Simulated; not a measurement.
Start from this file.

```cif
data_structure
_symmetry_space_group_name_H-M 'P 1'
_symmetry_Int_Tables_number 1
_cell_length_a 3.1849
_cell_length_b 3.1849
_cell_length_c 19.4694
_cell_angle_alpha 90.000
_cell_angle_beta 90.000
_cell_angle_gamma 120.000
_cell_volume 171.03
loop_
_atom_site_label
_atom_site_type_symbol
_atom_site_fract_x
_atom_site_fract_y
_atom_site_fract_z
_atom_site_occupancy
W1 W 0.66667 0.33333 0.33267 1
S1 S 0.33333 0.66667 0.25255 1
S2 S 0.66667 0.33333 0.07941 1
W2 W 0.33333 0.66667 0.66600 1
S3 S 0.00000 0.00000 0.58589 1
S4 S 0.33333 0.66667 0.41275 1
W3 W 0.00000 0.00000 0.99933 1
S5 S 0.66667 0.33333 0.91922 1
S6 S 0.00000 0.00000 0.74608 1
```

**What does this file describe?**

Formula: WS₂. The lattice is rhombohedral (trigonal R) and the space group R3m (No. 160). The cell comprises 3 formula units: 3 W, 6 S. Each W atom is coordinated by six S in a trigonal prismatic arrangement at 2.41 Å. S sits among three W in a trigonal pyramidal arrangement at 2.41 Å. Some metal-metal contacts may not be counted. The contacts within bonding distance build WS2 layers parallel to (001).

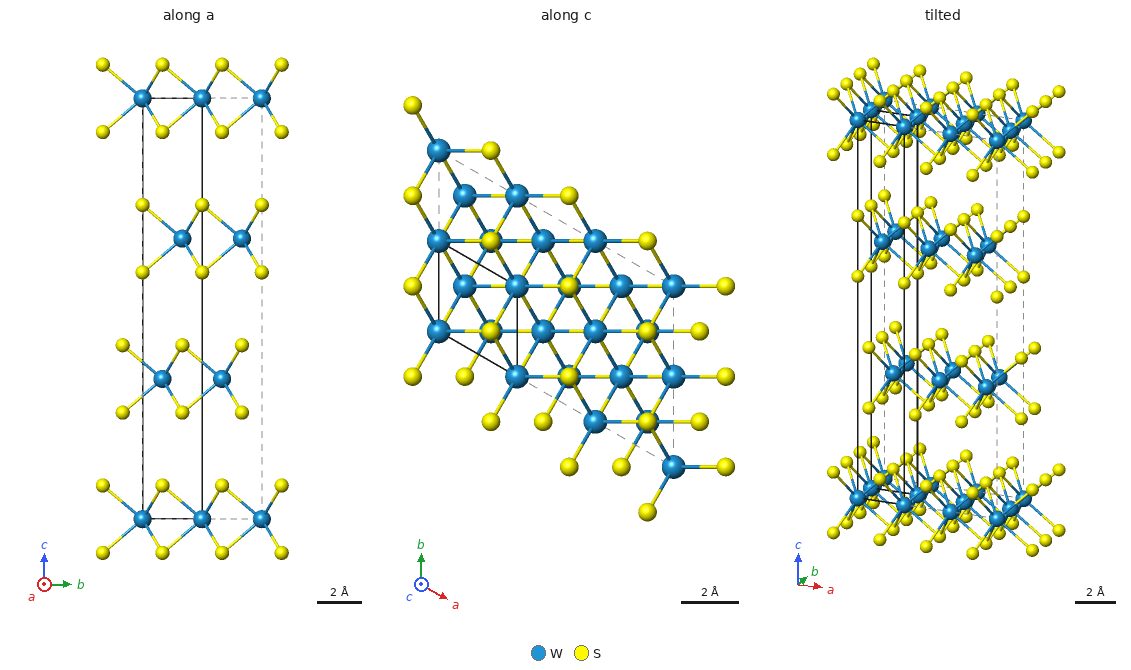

The figure gives a ball-and-stick picture of the atoms, viewed along the a axis, along the c axis and slightly off an axis. The solid frame is a single conventional unit cell within a 3×2×1 block. A few atoms beyond the faces are included. Colours: tungsten blue, sulfur yellow.

The structure comes from a structure listed in the Materials Project. Earlier steps of the study, as a rule a relaxation of our own, may have changed the cell and positions, so they can lie some per cent off the listed ones. It was run through an electronic-structure code as a DFT input.

Time and hardware: a run of the PBE single point behind this (3 atoms in its input) took 1.5 s (wall time) on 4 threads of Arm Neoverse N1, with a peak memory of 0.35 GiB. Launch command: `dft run input.yaml --threads 4 --pin off --max-ram 8192MiB --backend cpu --events-out ev --progress --plain --runs-dir out`. The host was shared, and the program was a development build.
